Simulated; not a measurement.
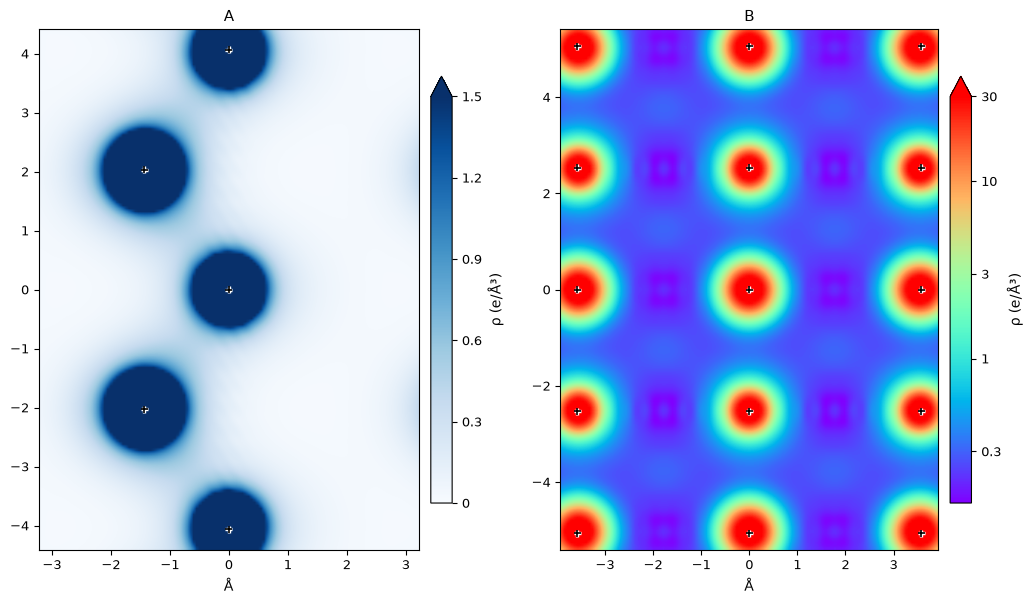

The valence charge density (pseudo) of 2 systems, each on a plane through atoms (crosses mark nuclei in the plane).

Computed with an electronic-structure code, DFT PBE, scalar-relativistic, plane waves, PAW.

System 1: Ni$_{3}$Ge, the (101) plane of the conventional cell. Space group Pm-3m; a structure from a database of computed crystals, not necessarily the ambient phase; computed without spin polarisation.

System 2: GaAs, the (011) plane of the conventional cell. Space group F-43m.

```
Ga As
1.0
     5.74538    0.00000    0.00000
     0.00000    0.00000   -5.74538
     0.00000    5.74538    0.00000
Ga As
4 4
Direct
  0.50000 0.50000 0.00000
  0.00000 0.50000 0.50000
  0.00000 0.00000 0.00000
  0.50000 0.00000 0.50000
  0.75000 0.75000 0.25000
  0.25000 0.75000 0.75000
  0.25000 0.25000 0.25000
  0.75000 0.25000 0.75000
```

**Match each panel to its system.**

Panel A is system 2, GaAs: the plane holds Ga and As. Ga–As (2.49 Å): the density is about 0.47 e/Å³ at the midpoint. Panel B is system 1, Ni$_{3}$Ge: the plane holds Ni and Ge. Ni–Ge (2.53 Å): the density is about 0.34 e/Å³ at the midpoint.

Run times: of two timed runs behind this (PBE cell relaxation; inputs of 2 to 4 atoms), the shorter needed 33 s of wall time and the longer 36 s, on one thread of Arm Neoverse V1 or Arm Neoverse V2. The hosts were shared with other jobs. The program was a development build.
